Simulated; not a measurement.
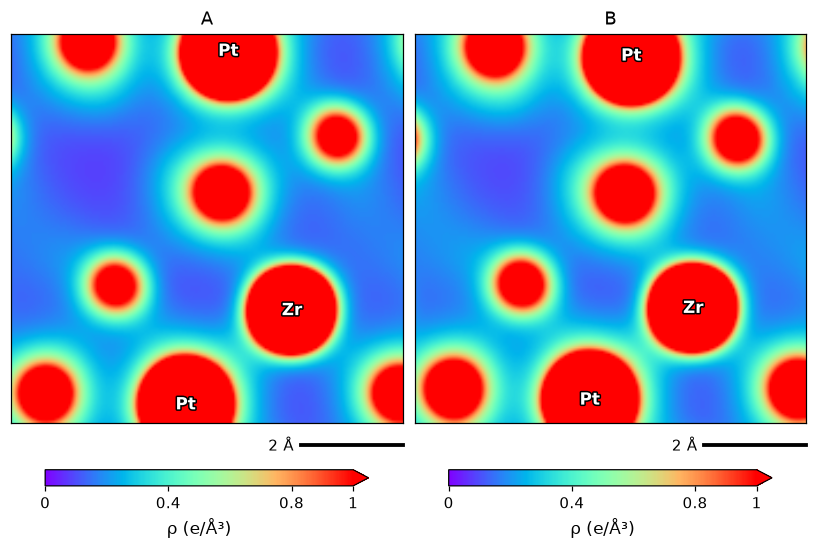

ZrPt. The valence electron density of two cells that differ in size, on the (111) plane of each (indices in the axes of the calculation cell), at one length scale and on one colour scale: A has 19.5 Å³ an atom and B 18.0.

The calculation used Kohn-Sham DFT of a periodic cell, PBE, built-in PAW.

The larger cell:

```
Pt Zr
1.0
     1.72803   -5.23787    0.00000
     1.72803    5.23787    0.00000
     0.00000    0.00000    4.31079
Pt Zr
2 2
Direct
  0.40774 0.59226 0.25000
  0.59226 0.40774 0.75000
  0.14125 0.85875 0.25000
  0.85875 0.14125 0.75000
```

The smaller cell: a = 5.367 Å, b = 5.367 Å, c = 4.195 Å, α = 90.00°, β = 90.00°, γ = 143.48°.

What changes from the larger cell to the smaller?

Answer. From the larger cell to the smaller, the shortest Zr–Pt contact goes from 2.79 to 2.72 Å, and the density at its midpoint from 0.37 to 0.42 e/Å³; the pressure goes from −1.1 to 15 GPa.

Timing: of two timed runs behind this (PBE single point; inputs of 4 atoms), the shorter took 5.8 s of wall time and the longer 6 s, on 2 threads of Arm Neoverse V2. The hosts were shared, and the program was a development build.
